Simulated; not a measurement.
The structure in question:

Space group P1 (No. 1). a = 3.979 Å, b = 4.136 Å, c = 5.997 Å, α = 78.27°, β = 89.73°, γ = 82.93°
```tsv
atom	site	symmetry	x	y	z
In	1a	1	0.0000	0.0000	0.0000
Ga	1a	1	0.5503	0.5235	0.5063
As	1a	1	0.5792	0.9162	0.7159
As	1a	1	0.0370	0.4681	0.2540
```

Characterise the structure given above.

It has the composition InGaAs2. There is no symmetry operation other than the lattice translations (P1). Content of the cell: 1 In, 1 Ga, 2 As (Z = 1). Each In atom has four As at 2.40 to 2.89 Å around it. Ga bonds to four As in a distorted tetrahedral arrangement at 2.26 to 2.61 Å. Each As atom has two In and two Ga (2.40 to 2.89 Å to In, 2.26 to 2.61 Å to Ga) around it. The bonds build a three-dimensional framework.

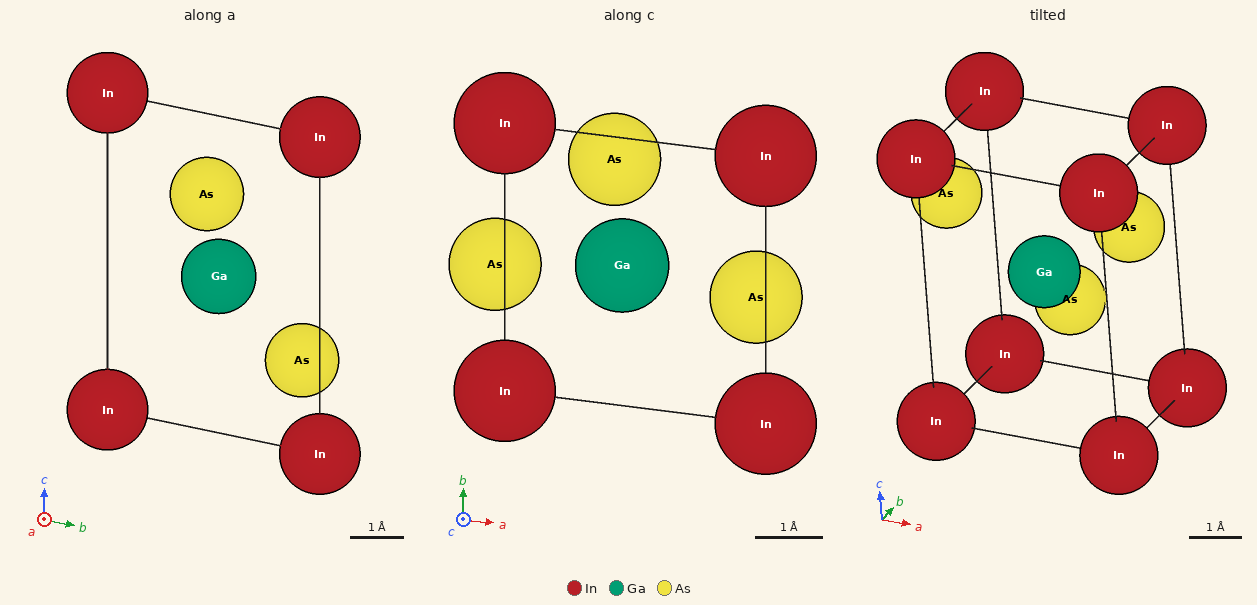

An orthographic spheres-only view of the structure, along the a axis, along the c axis and slightly off an axis. Atoms at the boundary of the unit cell (the box) are drawn once for each face, edge or corner they touch.

The model was built from a structure listed in the Materials Project. The cell was then strained or its atoms displaced on purpose. It was run through an electronic-structure code as a DFT input.

At this level of theory the cell isn't at rest (compressed, at 5 GPa and force components up to 2.1 eV/Å), so its distances can differ from those at equilibrium, the more so the softer the solid.

Time and hardware: a run of the PBEsol single point behind this (4 atoms in its input) needed 61 s on one thread of Arm Neoverse V2, with a peak memory of 0.69 GiB. The command was `dft run input.yaml --threads 1 --pin off --max-ram 2560MiB --backend cpu --events-out ev --progress --plain --runs-dir out`. The host was shared, so the time is rough. The program was a development build.
